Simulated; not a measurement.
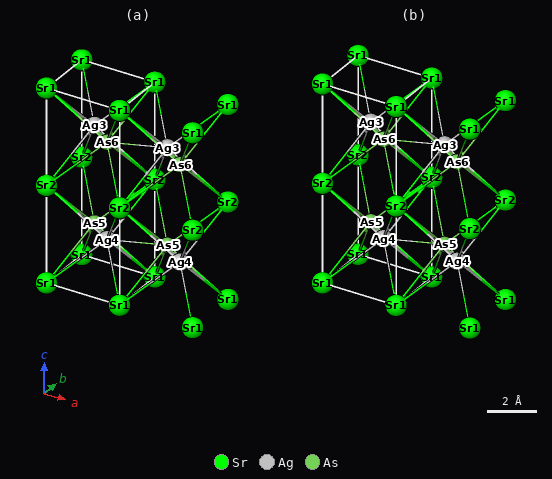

The structure of a crystal of SrAgAs (set up in P6_3/mmc) before (left) and after (right) a relaxation, at one scale.

Style: ball-and-stick. Shown: the cell of the calculation, repeated 2 × 1 × 1 with one cell outlined, slightly off an axis.

Case: relaxed functional: PBE.

Method: DFT PBE, scalar-relativistic, plane waves, PAW.

Input
```yaml
crystal:
  lattice:
    - [4.5290004097, 0.0, 0.0]
    - [-2.2645002049, 3.9222294086, 0.0]
    - [0.0, 0.0, 8.291]
  atoms:
    - { symbol: Sr, position: [0.0, 0.0, 0.0] }
    - { symbol: Sr, position: [0.0, 0.0, 0.5] }
    - { symbol: Ag, position: [0.3333333333, 0.6666666667, 0.75] }
    - { symbol: Ag, position: [0.6666666667, 0.3333333333, 0.25] }
    - { symbol: As, position: [0.3333333333, 0.6666666667, 0.25] }
    - { symbol: As, position: [0.6666666667, 0.3333333333, 0.75] }
basis:
  ecutwfc: 420
kpoints:
  mp_grid: { grid: [9, 9, 4] }
hamiltonian:
  xc: pbe
scf:
  occupations: { method: gaussian, width: 0.1 }
output:
  forces: true
  stress: true
  eigenvalues: true
relax:
  adjacent_minimum: "off"
  f_tol: 0.01
  max_steps: 60
  cell: { stress_tol: 0.05 }
```

### Describe what moved and what it gained.

After 2 accepted moves (3 points after the start) the energy has fallen by 5.2 meV per atom. All forces vanish by symmetry, so only the cell relaxes. Pressure: 1.89 GPa at the start and −0.02 GPa at the end. At 1 point the geometry stayed and the basis and grid were re-selected for the new cell (energy shift of 0.1 meV per atom at most each time). No atom moves by more than 0.005 Å relative to the cell. Cell: a = b 4.529 → 4.567 Å (+0.8 %), c 8.291 → 8.464 Å (+2.1 %). Volume +3.8 %. Some distances before and after: Sr1–Ag3 3.337 → 3.381 Å, Sr1–As5 3.337 → 3.381 Å, Ag3–As6 2.615 → 2.637 Å. The space group stays P6_3/mmc (No. 194). The run took roughly 60 core-seconds on a shared host.
